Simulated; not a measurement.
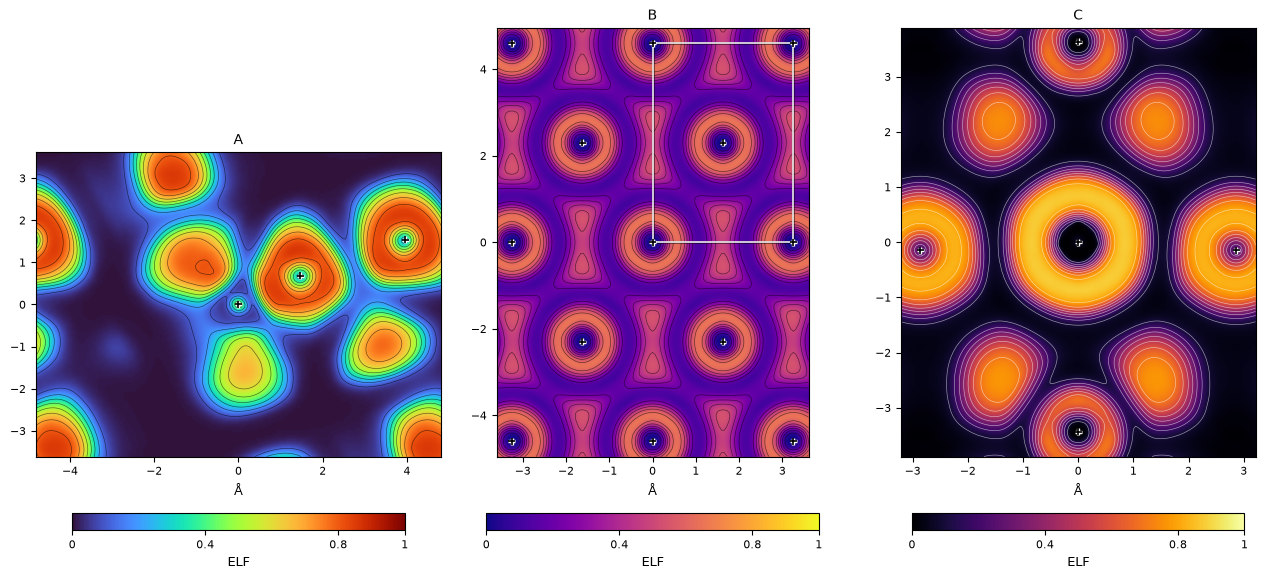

The ELF of 3 systems, each on a plane through atoms (crosses mark nuclei in the plane).

Theory: DFT PBE, scalar-relativistic, plane waves, PAW.

System 1: SiO2, the (111) plane of the conventional cell. Space group I-42d.

```yaml
crystal:
  lattice:
    - [5.02674, 0.00000, 0.00000]
    - [0.00000, 5.02674, 0.00000]
    - [0.00000, 0.00000, 7.37878]
  atoms:
    - { symbol: Si, position: [0.00000, 0.00000, 0.00000] }
    - { symbol: Si, position: [0.50000, 0.50000, 0.50000] }
    - { symbol: Si, position: [0.00000, 0.50000, 0.25000] }
    - { symbol: Si, position: [0.50000, 0.00000, 0.75000] }
    - { symbol: O, position: [0.25000, 0.59201, 0.37500] }
    - { symbol: O, position: [0.75000, 0.09201, 0.87500] }
    - { symbol: O, position: [0.09201, 0.25000, 0.12500] }
    - { symbol: O, position: [0.59201, 0.75000, 0.62500] }
    - { symbol: O, position: [0.75000, 0.40799, 0.37500] }
    - { symbol: O, position: [0.25000, 0.90799, 0.87500] }
    - { symbol: O, position: [0.40799, 0.25000, 0.62500] }
    - { symbol: O, position: [0.90799, 0.75000, 0.12500] }
```

System 2: BaTiO3, the (100) plane of the conventional cell. Space group R3m; computed without spin polarisation.

```
Ba Ti O
1.0
     5.72614    0.00000    0.00000
    -2.86307    4.95898    0.00000
     0.00000    0.00000    7.06890
Ba Ti O
3 3 9
Direct
  0.00000 0.00000 0.00495
  0.66667 0.33333 0.33829
  0.33333 0.66667 0.67162
  0.33333 0.66667 0.18585
  0.00000 0.00000 0.51919
  0.66667 0.33333 0.85252
  0.17021 0.34042 0.31819
  0.83687 0.67375 0.65152
  0.50354 0.00708 0.98485
  0.17021 0.82979 0.31819
  0.83687 0.16313 0.65152
  0.50354 0.49646 0.98485
  0.65958 0.82979 0.31819
  0.32625 0.16313 0.65152
  0.99292 0.49646 0.98485
```

System 3: Ti, the (011) plane of the conventional cell. Space group Im-3m; computed without spin polarisation.

```
CELL_PARAMETERS angstrom
3.25551 0.00000 0.00000
0.00000 3.25551 0.00000
0.00000 0.00000 3.25551
ATOMIC_POSITIONS crystal
Ti 0.00000 0.00000 0.00000
Ti 0.50000 0.50000 0.50000
```

### Which map belongs to which system?

Panel A is system 1, SiO2: the plane holds Si and O. Si–O (1.63 Å): the ELF peaks at about 0.85 between the atoms: a short, strongly polar bond. Panel B is system 3, Ti: the plane holds Ti. Ti–Ti (2.82 Å): the ELF is about 0.15 at the midpoint: no shared electron pair shows on this line. Panel C is system 2, BaTiO3: the plane holds Ba, Ti and O. Ba–O (2.87 Å): the ELF is about 0.10 at the midpoint: an ionic contact with no shared pair.

Timing: 3 timed runs behind this (PBE cell relaxation) took 6.7 s to 2 min of wall time each, on 1 to 2 threads of Arm Neoverse N1 or Arm Neoverse V1. Launch command of the longest: `dft run input.yaml --threads 1 --pin off --max-ram 2560MiB --backend cpu --events-out ev --progress --plain --runs-dir out`. The hosts were shared with other jobs. The program was a development build.
